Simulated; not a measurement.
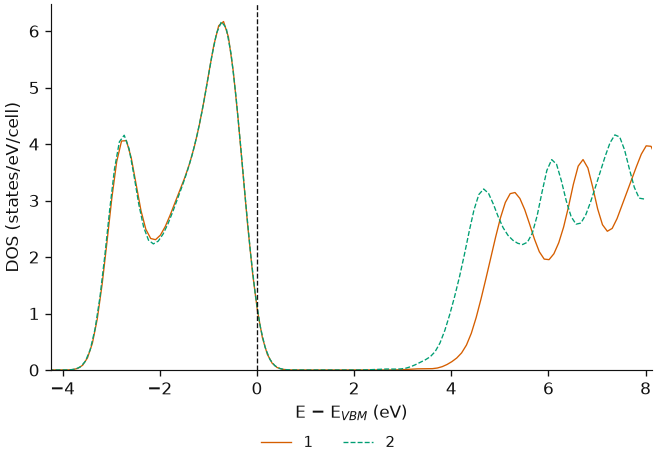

Total densities of states of wurtzite MgSe, space group P6_3mc (No. 186), 4 atoms in the cell (a = 4.221 Å, c = 6.817 Å (hexagonal axes)), by two methods on the same cell. The DOS curves are built from the levels of the k mesh with Gaussians 0.55 eV wide, which also blur the band edges; ripples of that width can come from the mesh. Each is counted from its own valence-band top.

### Which curve is which? The methods: PBE, r2SCAN.

1 is r2SCAN; 2 is PBE. r2SCAN gives a gap of 3.36 eV and PBE gives a gap of 2.67 eV.

Settings. r2SCAN: built-in PAW, no spin polarisation, no spin-orbit coupling, 7×7×4 k mesh, 500 eV cutoff, Fermi-Dirac smearing of 0.05 eV. PBE: built-in PAW, no spin polarisation, no spin-orbit coupling, 7×7×4 k mesh, 420 eV cutoff, Fermi-Dirac smearing of 0.05 eV.

Gaps are the smallest over all k points computed. Spin-orbit coupling is left out, which matters for Se. LDA, GGA and most meta-GGA functionals understate gaps. The usual form of MgSe is rocksalt. r2SCAN: the PAW data sets were made with another functional.

Wall-clock times with 4 atoms in the input: PBE band structure, 18 s; r2SCAN band structure, 51 s. They ran on one thread of Intel Xeon at 2.3 GHz. This isn't a like-for-like benchmark. The hosts were shared with other jobs. The program was a development build.
